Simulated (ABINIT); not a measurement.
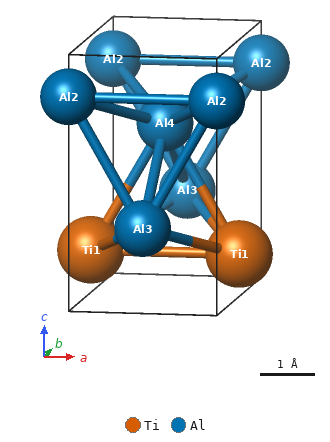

*The structure as given in the input (ball-and-stick view of the cell of the calculation, seen slightly off an axis; atoms are numbered from 1 in the order of the input). An atom can appear more than once, as a periodic image.*

Near neighbours in the periodic cell (some may lie outside the picture): Ti has 10 Al at 2.83 to 2.85 Å and 2 Ti at 2.84 Å; Al has 10 Al at 2.81 to 2.86 Å and 2 Ti at 2.85 Å; Al has 8 Al at 2.81 to 2.86 Å and 4 Ti at 2.83 to 2.85 Å.

## Single-point calculation of TiAl3

- system: TiAl3 (Pmm2, 4 atoms in the cell)
- method: Kohn-Sham DFT of a periodic cell, PBEsol, PseudoDojo NC SR PBEsol v0.4.1 standard, no spin polarisation (ABINIT 10.8.3)

The structure derives from a Materials Project entry.

**The program's output**
```
.Version 10.8.3 of ABINIT
 Symmetries : space group Pm m 2 (# 25); Bravais oP (primitive ortho.)
================================================================================
 Values of the parameters that define the memory need of the present run
     intxc =       0    ionmov =       0      iscf =       7    lmnmax =       6
     lnmax =       6     mgfft =      60  mpssoang =       3    mqgrid =    3001
     natom =       4  nloc_mem =       1    nspden =       1   nspinor =       1
    nsppol =       1      nsym =       4    n1xccc =    2501    ntypat =       2
    occopt =       3   xclevel =       2
       mpw =        5739          nfft =      103680          nkpt =          80
================================================================================
================================================================================

--------------------------------------------------------------------------------
------------- Echo of variables that govern the present computation ------------
--------------------------------------------------------------------------------
 -outvars: echo values of preprocessed input variables --------
            acell      5.3662118160E+00  8.8463068831E+00  9.2610601937E+00 Bohr
              amu      4.78800000E+01  2.69815390E+01
          chkprim           0
      chksymtnons           0
             ecut      4.20000000E+01 Hartree
           enunit           1
                       outvar_i_n : Printing only first  50 k-points.
              ixc     -116133
                       outvar_i_n : Printing only first  50 k-points.
         kptrlatt        9    0    0      0    6    0      0    0    6
          kptrlen      4.82959063E+01
            natom           4
            nband          15
            ngfft          32      54      60
             nkpt          80
            nstep         100
             nsym           4
           ntypat           2
                       prtocc : prtvol=0, do not print more k-points.
           occopt           3
           prtden           0
        prtebands           0
           prteig           0
            prtwf           0
          spgroup          25
           tolsym      1.00000000E-06
           tolvrs      1.00000000E-10
           tsmear      1.83746611E-03 Hartree
            typat      1  2  2  2
                       outvars : Printing only first  50 k-points.
           xangst      0.0000000000E+00  2.3406320000E+00  8.1311150967E-01
                       0.0000000000E+00  0.0000000000E+00  4.0965302378E+00
                       1.4198385000E+00  0.0000000000E+00  1.6217143367E+00
                       1.4198385000E+00  2.3406320000E+00  3.2701230151E+00
            xcart      0.0000000000E+00  4.4231534415E+00  1.5365580631E+00
                       0.0000000000E+00  0.0000000000E+00  7.7413202159E+00
                       2.6831059080E+00  0.0000000000E+00  3.0645959508E+00
                       2.6831059080E+00  4.4231534415E+00  6.1796368965E+00
             xred      0.0000000000E+00  5.0000000000E-01  1.6591600000E-01
                       0.0000000000E+00  0.0000000000E+00  8.3590000000E-01
                       5.0000000000E-01  0.0000000000E+00  3.3091200000E-01
                       5.0000000000E-01  5.0000000000E-01  6.6727100000E-01
            znucl       22.00000   13.00000

================================================================================

 chkinp: Checking input parameters for consistency.

================================================================================
== DATASET  1 ==================================================================

--- !DatasetInfo
iteration_state: {dtset: 1, }
dimensions: {natom: 4, nkpt: 80, mband: 15, nsppol: 1, nspinor: 1, nspden: 1, mpw: 5739, }
cutoff_energies: {ecut:  42.0, pawecutdg:  -1.0, }
electrons: {nelect:   2.10000000E+01, charge:   0.00000000E+00, occopt:   3.00000000E+00, tsmear:   1.83746611E-03, }
meta: {optdriver: 0, ionmov: 0, optcell: 0, iscf: 7, paral_kgb: 0, }
...

 Real(R)+Recip(G) space primitive vectors, cartesian coordinates (Bohr,Bohr^-1):
 R(1)=  5.3662118  0.0000000  0.0000000  G(1)=  0.1863512  0.0000000  0.0000000
 R(2)=  0.0000000  8.8463069  0.0000000  G(2)=  0.0000000  0.1130415  0.0000000
 R(3)=  0.0000000  0.0000000  9.2610602  G(3)=  0.0000000  0.0000000  0.1079790
 Unit cell volume ucvol=  4.3963324E+02 bohr^3
 Angles (23,13,12)=  9.00000000E+01  9.00000000E+01  9.00000000E+01 degrees

 getcut: wavevector=  0.0000  0.0000  0.0000  ngfft=  32  54  60
         ecut(hartree)=     42.000   => boxcut(ratio)=   2.04405

--- Pseudopotential description ------------------------------------------------
- pspini: atom type   1  psp file is ./Ti.upf
12 -116133 2 -1 1586                          pspcod,pspxc,lmax,lloc,mmax
     nproj     2     2     2

- pspini: atom type   2  psp file is ./Al.upf
12 -116133 2 -1 1876                          pspcod,pspxc,lmax,lloc,mmax
     nproj     2     2     2

   3.53314088E+02                                ecore*ucvol(ha*bohr**3)
--------------------------------------------------------------------------------

================================================================================

--- !BeginCycle
iteration_state: {dtset: 1, }
solver: {iscf: 7, nstep: 100, nline: 4, wfoptalg: 0, }
tolerances: {tolvrs: 1.00E-10, }
...

     iter   Etot(hartree)      deltaE(h)  residm     vres2
 ETOT  1  -66.065273156945    -6.607E+01 1.160E-01 3.781E+02
 ETOT  2  -63.891224077845     2.174E+00 1.042E-01 1.956E+04
 ETOT  3  -66.134959125826    -2.244E+00 2.619E-02 1.373E+03
 ETOT  4  -66.291016088822    -1.561E-01 2.020E-02 3.365E+01
 ETOT  5  -66.294812266803    -3.796E-03 7.492E-03 1.638E+01
 ETOT  6  -66.296765626264    -1.953E-03 1.221E-02 1.754E-01
 ETOT  7  -66.296806753195    -4.113E-05 1.503E-02 9.153E-02
 ETOT  8  -66.296819327300    -1.257E-05 5.311E-03 1.894E-04
 ETOT  9  -66.296819687160    -3.599E-07 4.547E-03 3.913E-05
 ETOT 10  -66.296819715574    -2.841E-08 1.180E-03 2.194E-04
 ETOT 11  -66.296819748421    -3.285E-08 9.350E-04 3.256E-06
 ETOT 12  -66.296819750371    -1.951E-09 7.014E-04 9.602E-08
 ETOT 13  -66.296819750634    -2.622E-10 5.653E-04 2.247E-07
 ETOT 14  -66.296819750713    -7.904E-11 5.135E-04 3.645E-10
 ETOT 15  -66.296819750726    -1.363E-11 3.239E-04 2.605E-10
 ETOT 16  -66.296819750728    -1.805E-12 3.391E-04 2.304E-10
 ETOT 17  -66.296819750731    -2.743E-12 1.806E-04 8.424E-13

 At SCF step   17       vres2   =  8.42E-13 < tolvrs=  1.00E-10 =>converged.

 Cartesian components of stress tensor (hartree/bohr^3)
  sigma(1 1)=  1.55022499E-04  sigma(3 2)=  0.00000000E+00
  sigma(2 2)=  4.56572999E-05  sigma(3 1)=  0.00000000E+00
  sigma(3 3)=  5.44118614E-05  sigma(2 1)=  0.00000000E+00

--- !ResultsGS
iteration_state: {dtset: 1, }
comment   : Summary of ground state results
lattice_vectors:
- [  5.3662118,   0.0000000,   0.0000000, ]
- [  0.0000000,   8.8463069,   0.0000000, ]
- [  0.0000000,   0.0000000,   9.2610602, ]
lattice_lengths: [   5.36621,    8.84631,    9.26106, ]
lattice_angles: [ 90.000,  90.000,  90.000, ] # degrees, (23, 13, 12)
lattice_volume:   4.3963324E+02
convergence: {deltae: -2.743E-12, res2:  8.424E-13, residm:  1.806E-04, diffor: null, }
etotal    :  -6.62968198E+01
entropy   :   0.00000000E+00
fermie    :   3.02225563E-01
cartesian_stress_tensor: # hartree/bohr^3
- [  1.55022499E-04,   0.00000000E+00,   0.00000000E+00, ]
- [  0.00000000E+00,   4.56572999E-05,   0.00000000E+00, ]
- [  0.00000000E+00,   0.00000000E+00,   5.44118614E-05, ]
pressure_GPa:  -2.5017E+00
xred      :
- [  0.0000E+00,   5.0000E-01,   1.6592E-01, Ti]
- [  0.0000E+00,   0.0000E+00,   8.3590E-01, Al]
- [  5.0000E-01,   0.0000E+00,   3.3091E-01, Al]
- [  5.0000E-01,   5.0000E-01,   6.6727E-01, Al]
cartesian_forces: # hartree/bohr
- [ -0.00000000E+00,  -0.00000000E+00,  -7.75533008E-04, ]
- [ -0.00000000E+00,  -0.00000000E+00,   7.84524553E-04, ]
- [ -0.00000000E+00,  -0.00000000E+00,   2.37628993E-04, ]
- [ -0.00000000E+00,  -0.00000000E+00,  -2.46620539E-04, ]
force_length_stats: {min:   2.37628993E-04, max:   7.84524553E-04, mean:   5.11076773E-04, }
...

 Integrated electronic density in atomic spheres:
 ------------------------------------------------
 Atom  Sphere_radius  Integrated_density
    1        2.00000          9.54257845
    2        2.00000          0.89352706
    3        2.00000          0.90876504
    4        2.00000          0.90782432
================================================================================

 ----iterations are completed or convergence reached----

 Mean square residual over all n,k,spin=   15.583E-07; max=  18.058E-05
 reduced coordinates (array xred) for    4 atoms
       0.000000000000      0.500000000000      0.165916000000
       0.000000000000      0.000000000000      0.835900000000
       0.500000000000      0.000000000000      0.330912000000
       0.500000000000      0.500000000000      0.667271000000
 rms dE/dt=  3.0880E-03; max dE/dt=  7.1822E-03; dE/dt below (all hartree)
    1       0.000000000000      0.000000000000      0.007182192252
    2       0.000000000000      0.000000000000     -0.007265594730
    3       0.000000000000      0.000000000000     -0.002200762030
    4       0.000000000000      0.000000000000      0.002283902036

 cartesian coordinates (angstrom) at end:
    1      0.00000000000000     2.34063200000000     0.81311150967200
    2      0.00000000000000     0.00000000000000     4.09653023780000
    3      1.41983850000000     0.00000000000000     1.62171433670400
    4      1.41983850000000     2.34063200000000     3.27012301508200

 cartesian forces (hartree/bohr) at end:
    1     -0.00000000000000    -0.00000000000000    -0.00077553300806
    2     -0.00000000000000    -0.00000000000000     0.00078452455330
    3     -0.00000000000000    -0.00000000000000     0.00023762899347
    4     -0.00000000000000    -0.00000000000000    -0.00024662053872
 frms,max,avg= 3.3344408E-04 7.8452455E-04   0.000E+00  0.000E+00  7.085E-09 h/b

 cartesian forces (eV/Angstrom) at end:
    1     -0.00000000000000    -0.00000000000000    -0.03987951069747
    2     -0.00000000000000    -0.00000000000000     0.04034187454422
    3     -0.00000000000000    -0.00000000000000     0.01221937414476
    4     -0.00000000000000    -0.00000000000000    -0.01268173799151
 frms,max,avg= 1.7146384E-02 4.0341875E-02   0.000E+00  0.000E+00  3.643E-07 e/A
 length scales=  5.366211816039  8.846306883072  9.261060193734 bohr
              =  2.839677000000  4.681264000000  4.900742000000 angstroms
 Fermi (or HOMO) energy (eV) =   8.22398   Average Vxc (eV)= -10.48516
 Eigenvalues (   eV  ) for nkpt=  80  k points:
 kpt#   1, nband= 15, wtk=  0.00309, kpt=  0.0000  0.0000  0.0000 (reduced coord)
 -48.03900  -24.47483  -24.47072  -24.11361   -1.89896    3.15862    4.40068    4.73782
   5.59357    7.45591    7.86059   10.57351   10.65548   10.93578   11.02057
 prteigrs : prtvol=0 or 1, do not print more k-points.

--- !EnergyTerms
iteration_state     : {dtset: 1, }
comment             : Components of total free energy in Hartree
kinetic             :  2.61405883160377E+01
hartree             :  2.08306631800394E+01
xc                  : -1.19225945011540E+01
Ewald energy        : -4.07336597142807E+01
psp_core            :  8.03656450432457E-01
local_psp           : -6.30766930790154E+01
non_local_psp       :  1.66202807426897E+00
internal            : -6.62960112736717E+01
'-kT*entropy'       : -8.08477059115106E-04
total_energy        : -6.62968197507308E+01
total_energy_eV     : -1.80402836911732E+03
band_energy         : -6.60826280480245E+00
...

 Cartesian components of stress tensor (hartree/bohr^3)
  sigma(1 1)=  1.55022499E-04  sigma(3 2)=  0.00000000E+00
  sigma(2 2)=  4.56572999E-05  sigma(3 1)=  0.00000000E+00
  sigma(3 3)=  5.44118614E-05  sigma(2 1)=  0.00000000E+00

-Cartesian components of stress tensor (GPa)         [Pressure= -2.5017E+00 GPa]
- sigma(1 1)=  4.56091938E+00  sigma(3 2)=  0.00000000E+00
- sigma(2 2)=  1.34328414E+00  sigma(3 1)=  0.00000000E+00
- sigma(3 3)=  1.60085223E+00  sigma(2 1)=  0.00000000E+00

== END DATASET(S) ==============================================================
================================================================================

 -outvars: echo values of variables after computation  --------
            acell      5.3662118160E+00  8.8463068831E+00  9.2610601937E+00 Bohr
           etotal     -6.6296819751E+01
            fcart     -0.0000000000E+00 -0.0000000000E+00 -7.7553300806E-04
                      -0.0000000000E+00 -0.0000000000E+00  7.8452455330E-04
                      -0.0000000000E+00 -0.0000000000E+00  2.3762899347E-04
                      -0.0000000000E+00 -0.0000000000E+00 -2.4662053872E-04
           strten      1.5502249890E-04  4.5657299867E-05  5.4411861445E-05
                       0.0000000000E+00  0.0000000000E+00  0.0000000000E+00
           xangst      0.0000000000E+00  2.3406320000E+00  8.1311150967E-01
                       0.0000000000E+00  0.0000000000E+00  4.0965302378E+00
                       1.4198385000E+00  0.0000000000E+00  1.6217143367E+00
                       1.4198385000E+00  2.3406320000E+00  3.2701230151E+00
             xred      0.0000000000E+00  5.0000000000E-01  1.6591600000E-01
                       0.0000000000E+00  0.0000000000E+00  8.3590000000E-01
                       5.0000000000E-01  0.0000000000E+00  3.3091200000E-01
                       5.0000000000E-01  5.0000000000E-01  6.6727100000E-01
 Calculation completed.
```

The run was set up as follows.

**Input file**
```
# Pseudopotentials
pp_dirpath "./"
pseudos "Ti.upf, Al.upf"

# Structure
acell 2.839677 4.681264 4.900742 Angstrom
rprim
     1.0000000000     0.0000000000     0.0000000000
     0.0000000000     1.0000000000     0.0000000000
     0.0000000000     0.0000000000     1.0000000000
ntypat 2
znucl 22 13
natom 4
typat 1 2 2 2
xred
     0.0000000000     0.5000000000     0.1659160000
     0.0000000000     0.0000000000     0.8359000000
     0.5000000000     0.0000000000     0.3309120000
     0.5000000000     0.5000000000     0.6672710000
chkprim 0
chksymtnons 0
tolsym 1.0e-6

# Plane-wave basis
ecut 42.0

# k points
kptopt 1
ngkpt 9 6 6
nshiftk 1
shiftk 0.0 0.0 0.0

# Exchange and correlation
ixc -116133

# Bands and occupations
nband 15
occopt 3
tsmear 0.05 eV

# SCF cycle
nstep 100
tolvrs 1.0e-10

# Output
iomode 3
prtwf 0
prtden 0
prteig 0
prtebands 0
enunit 1
```

Launch command:
```bash
mpirun --bind-to none -np 4 abinit run.abi > log 2>&1
```

**Summary**

- outcome: converged
- space group (tolerance 0.01 Å): Pmm2 (25)
- electrons treated: 21
- free energy: −1804.0284 eV
- Fermi energy: 8.224 eV
- gap on the k-point mesh: none (metallic)
- pressure: −2.50 GPa
- largest force (length of the vector): 0.040 eV/Å
- hardware: 4 threads of Intel Xeon (Sapphire Rapids), 64 GiB of memory available, shared host
- wall time: 77 s (CPU time 5.1 min)
- peak memory: 0.44 GiB
